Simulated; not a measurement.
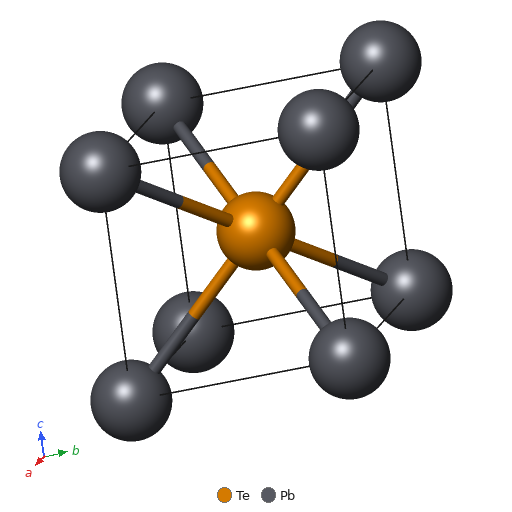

System: TePb, space group Fm-3m (No. 225). The picture shows the cell.

Starting cell:
```yaml
crystal:
  lattice:
    - [0.00000, 3.22700, 3.22700]
    - [3.22700, 0.00000, 3.22700]
    - [3.22700, 3.22700, 0.00000]
  atoms:
    - { symbol: Te, position: [0.50000, 0.50000, 0.50000] }
    - { symbol: Pb, position: [0.00000, 0.00000, 0.00000] }
```

Method: biaxial strain in the xy plane and strain along z of a crystal, fractional coordinates fixed, by plane-wave density functional theory with PAW datasets, free energies less that of the undisturbed cell, pressure positive in compression. Level: r2SCAN, no spin polarisation.

wave cutoff 500 eV; k mesh 8×8×8; occupations Gaussian; smearing width 0.05 eV; k shift (0, 0, 0) (mesh steps); start as given.

Describe the result: the map of the energy change and pressure over strain zz and strain xx = yy. The grid: strain zz −0.05, −0.025, 0, 0.025, 0.05 ; strain xx = yy −0.05, −0.025, 0, 0.025, 0.05.

At the origin a neighbouring grid point lies 1 meV/atom lower, so the given structure isn't at the minimum of this landscape. The energy change is least, −1 meV/atom, at strain zz of 0 and strain xx = yy of 0.025 (and at symmetry-related or equal points), and largest, 190 meV/atom, at strain zz of −0.05 and strain xx = yy of −0.05. Near the origin the softest direction lies along strain zz, turned by about 4° so that strain xx = yy takes the opposite sign; the curvature across the valley is 2.1 times that along it. The pressure is least, −3.60 GPa, at strain zz of 0.05 and strain xx = yy of 0.05, and largest, 12.36 GPa, at strain zz of −0.05 and strain xx = yy of −0.05.

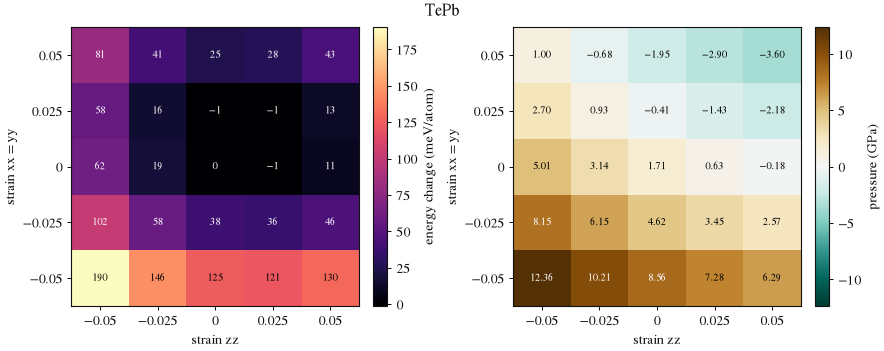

Keep in mind: reference crystal is not relaxed.

Timing: 25 of the runs behind this (r2SCAN single point; inputs of 2 atoms) needed 5.3 to 14 s of wall time each (median 11 s), on one thread of Arm Neoverse V1 or Arm Neoverse V2. Launch command: `dft run input.yaml --threads 1 --pin off --max-ram 2560MiB --backend cpu --events-out ev --progress --plain --runs-dir out`. The hosts were shared, so the times are rough. The program was a development build.
